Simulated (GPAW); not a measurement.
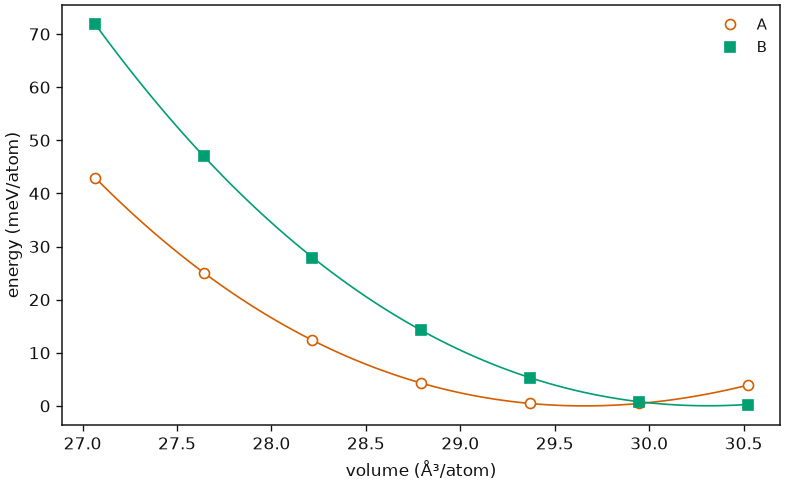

The figure compares two calculations of the energy against volume, each curve from its own zero. The first is for HoSb, space group Fm-3m (No. 225).

The cell holds 2 atoms.

Calculation (GPAW 26.7.0): PAW DFT in plane waves, on a grid or in atomic orbitals, collinear spins; energies at scaled volumes of the given cell, shape and fractions fixed, counted from the fit's minimum, third-order Birch-Murnaghan fit. Level: vdW-DF-cx, collinear spin.

```
         setting                                 value
          k mesh                                 5×5×5
     occupations                           Fermi–Dirac
  smearing width                               0.05 eV
      potentials  GPAW PAW data sets (gpaw data 1.2.1)
     wave cutoff                                800 eV
program settings                              basis pw
```

In the second, the level changes from vdW-DF-cx to rSCAN with rSCAN.

**Which of A and B is the second calculation, and what did the change do?**

B. The equilibrium volume rises from 29.66 to 30.31 Å³/atom (+2.2 %) and the bulk modulus rises from 52.0 to 55.0 GPa (+5.8 %).

For vdW-DF-cx, limits of the calculation: compensation charges of f shells cut short; may lie on a higher state.

For rSCAN with rSCAN, limits of the calculation: compensation charges of f shells cut short; the fit and the printed pressures may not fully agree, or the minimum may lie near the end of the range; may lie on a higher state.

V0 and the bulk modulus come from third-order Birch–Murnaghan fits.

Wall time of the runs with 2 atoms in the input: vdW-DF-cx equation of state, 8.7 min on one thread of Arm Neoverse V1; rSCAN equation of state, 12 min on one thread of Intel Xeon 6975P-C (Granite Rapids). Each time covers all that its run computed. The hosts were shared with other jobs.
